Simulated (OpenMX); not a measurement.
# Energy of SnP along an even scaling of the cell

System: SnP (I4mm, 2 atoms in the cell).
Method: Kohn-Sham DFT of a periodic cell, PBE, OpenMX 2013 PBE set, no spin polarisation (OpenMX 3.8.5).

The 7 runs differ only in the geometry, by an even scaling of the cell at fixed fractional positions. The structure derives from a Materials Project entry.

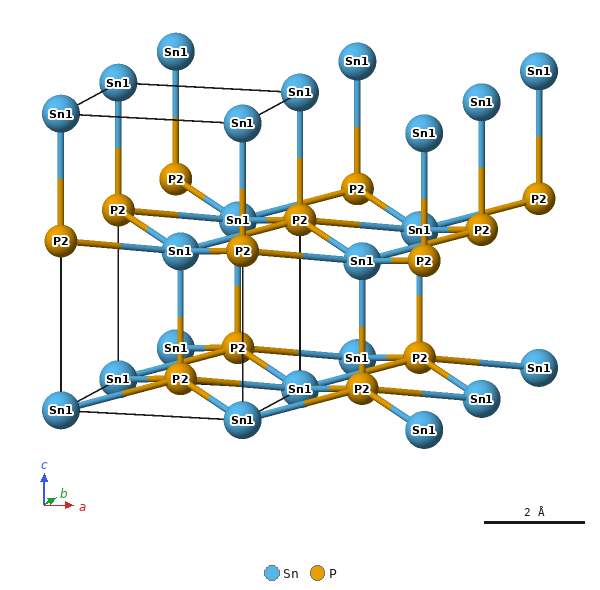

Figure 1. The structure of run 4 (ball-and-stick view of the cell 2 times as large as that of the calculation, set on its symmetry axes, repeated 2 × 2 × 1, seen slightly off an axis; atoms are numbered from 1 in the order of the input).

## Input of run 4
```
System.CurrrentDirectory             ./
System.Name                          SnP
DATA.PATH                            ./DFT_DATA13
level.of.stdout                      1
level.of.fileout                     0
Species.Number                       2
<Definition.of.Atomic.Species
  Sn  Sn7.0-s3p2d2           Sn_PBE13
  P   P7.0-s2p2d1f1          P_PBE13
Definition.of.Atomic.Species>

Atoms.Number                         2
Atoms.SpeciesAndCoordinates.Unit     FRAC
<Atoms.SpeciesAndCoordinates
    1  Sn    0.0006089000    0.0006089000    0.0000000000   7.000  7.000
    2  P     0.5713921000    0.5713921000    0.0000000000   2.500  2.500
Atoms.SpeciesAndCoordinates>

Atoms.UnitVectors.Unit               Ang
<Atoms.UnitVectors
    -1.9203422812    1.9203422812    3.0350411077
     1.9203422812   -1.9203422812    3.0350411077
     1.9203422812    1.9203422812   -3.0350411077
Atoms.UnitVectors>

scf.XcType                           GGA-PBE
scf.SpinPolarization                 off
scf.ElectronicTemperature            580.226
scf.energycutoff                     260.0
scf.maxIter                          100
scf.EigenvalueSolver                 band
scf.Kgrid                            11 11 11
scf.Mixing.Type                      rmm-diisk
scf.Init.Mixing.Weight               0.05
scf.Min.Mixing.Weight                0.001
scf.Max.Mixing.Weight                0.3
scf.Mixing.History                   25
scf.Mixing.StartPulay                8
scf.criterion                        1.0e-8
scf.stress.tensor                    on
MD.Type                              nomd
```

Command:
```bash
openmx SnP.dat -nt 1 > SnP.std
```

Run 3 has the same physical settings and fractional positions; its lattice vectors (Å) are:
```
  -1.907454    1.907454    3.014671
   1.907454   -1.907454    3.014671
   1.907454    1.907454   -3.014671
```

## Results, with one run withheld

```csv
run,volume per atom (Å³),"free energy per atom, from the lowest run given (meV)"
1,21.042,55.19
2,21.489,34.35
3,21.937,?
4,22.385,8.49
5,22.832,2.36
6,23.280,0.00
7,23.728,1.13
```

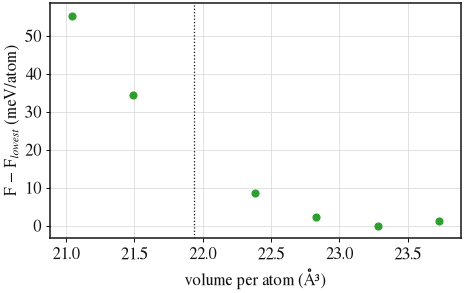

Figure 2. Free energy per atom of the runs given; the dotted line marks run 3.

What should run 3 give?

A cubic polynomial in V^(−2/3) (the Birch–Murnaghan form), fitted to the 6 runs given, misses them by at most 0.02 meV per atom. With x = V^(−2/3) − 0.12575 Å⁻², it reads F = 7.766 + 4687.7 x + 7.1689e+05 x² + 3.385e+06 x³ (meV per atom). At run 3 it gives 18.98 meV per atom, and the run itself gives 18.96. The fit has its minimum at 23.352 Å³ per atom, where V d²F/dV² gives 62.4 GPa. Cell shape and fractional positions are held, so this is the stiffness under even scaling; the relaxed bulk modulus wasn't computed.

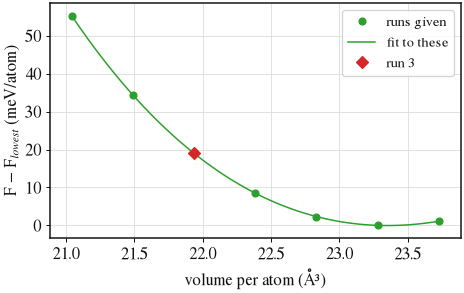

Figure 3. The fit and the withheld run.

## Some lines of the output (run 3)
```
[...]
  Cell_Volume =    296.076842260814 (Bohr^3)
        Total energy (Hartree) at MD = 1
   kloop=0
   kloop=1
   kloop=665
```

Notes: With a small basis of atomic orbitals these values can differ much from converged plane-wave results.

Cost: 7 timed runs behind this (PBE single point; inputs of 2 atoms) took 80 to 86 s of wall time each (median 82 s), on one thread of Arm Neoverse V1. The hosts were shared with other jobs.
